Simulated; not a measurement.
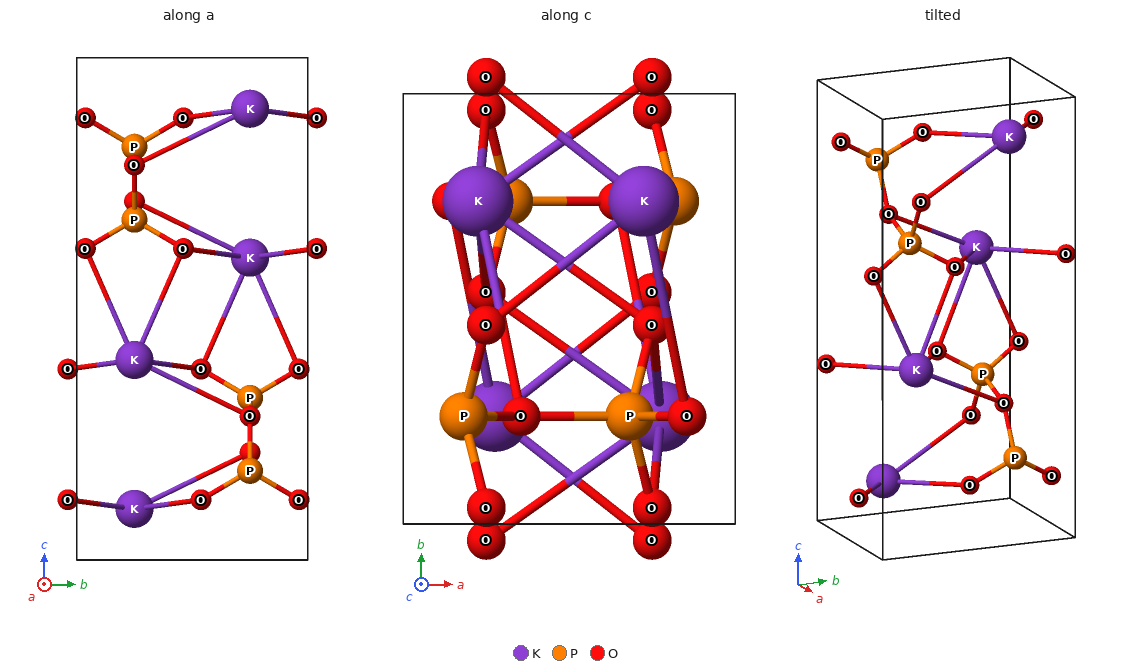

Shown here is a ball-and-stick view of the crystal, taken along the a axis, along the c axis and slightly off an axis. The edges of the conventional unit cell are marked.

**Which compound is drawn?**

KPO$_{3}$. The cell holds 4 K, 4 P, 12 O, counting shared atoms by their share.

**State the lattice type.**

Primitive orthorhombic.

**State the space group and its number.**

Pnma (No. 62), with K on 4c, P on 4c, O on 4c and O on 8d.

**What is P bonded to?**

Four O in a distorted tetrahedral arrangement.

**In how many dimensions do the bonds extend?**

With all bonds counted the structure is a three-dimensional framework. Leaving out the bonds to K, what remains is PO3 chains along [100].

Starting structure: a structure as deposited in the Crystallography Open Database. Earlier steps of the study may have refined or changed the cell and positions. A calculation with the program used it as input.

At this level of theory the cell isn't at rest (compressed, at 6 GPa and force components up to 1.7 eV/Å), so its distances can differ from those at equilibrium, the more so the softer the solid.

Time and hardware: the run behind this (20 atoms in its input) took 43 s of wall time on one thread of Intel Xeon Platinum 8375C (Ice Lake). The command was `dft run input.yaml --threads 1 --pin off --max-ram 3072MiB --backend cpu --events-out ev --progress --plain --runs-dir out`. The host was shared, so the time is rough. The program was a development build.
